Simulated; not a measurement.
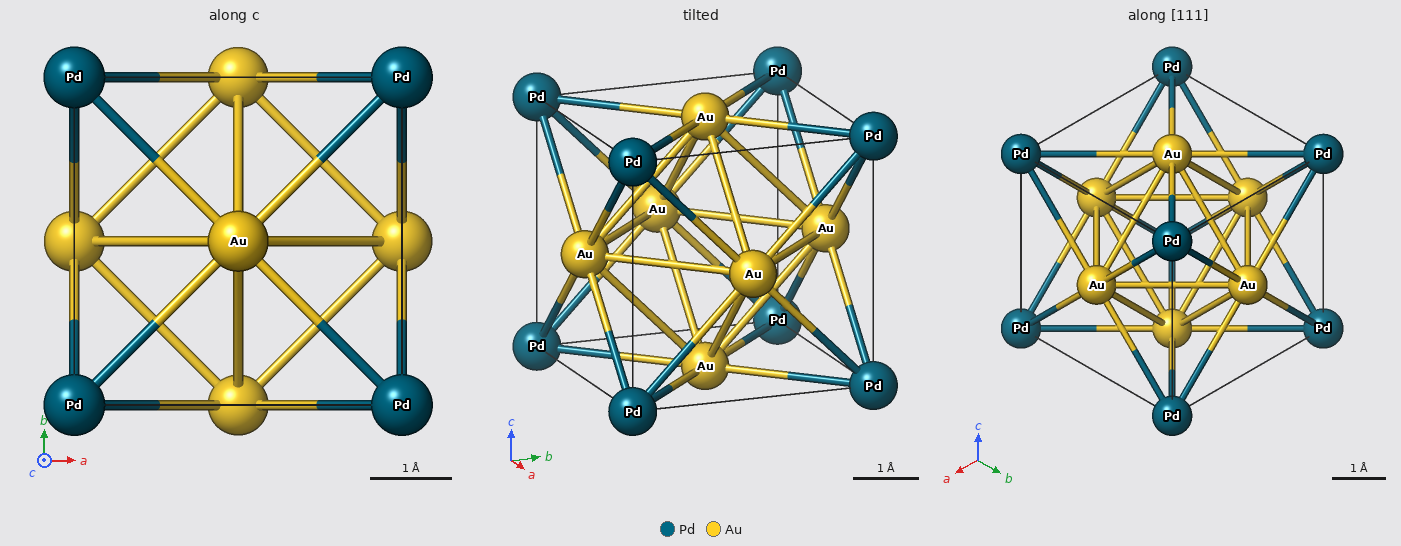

Shown here is a ball-and-stick view of the crystal, taken along the c axis, slightly off an axis and along [111]. The conventional unit cell is drawn as a box.

Pairs joined by sticks: Au–Au up to 3.20 Å, Au–Pd up to 3.20 Å (cut-off distances).

Q: Formula?

A: PdAu3. The cell holds 1 Pd, 3 Au, counting shared atoms by their share.

Q: Give the crystal system and centring.

A: Primitive cubic.

Q: Identify the space group.

A: Pm-3m (No. 221), with Pd on 1a and Au on 3c.

Q: Give the prototype.

A: Cu₃Au (L1₂) type.

Q: Describe the bonded network.

A: The bonds build a three-dimensional framework.

Its origin is a structure listed in the Materials Project. The cell was then strained or its atoms displaced on purpose. It was run through an electronic-structure code as a DFT input.

At this level of theory the cell isn't at rest (compressed, at 7 GPa), so its distances can differ from those at equilibrium, the more so the softer the solid.

Time and hardware: the PBE single point behind this (4 atoms in its input) needed 20 s (wall time) on one thread (processor not recorded). The command was `dft run input.yaml --threads 1 --pin off --max-ram 1331MiB --backend cpu --events-out ev --progress --plain --runs-dir out`. The program was a development build.
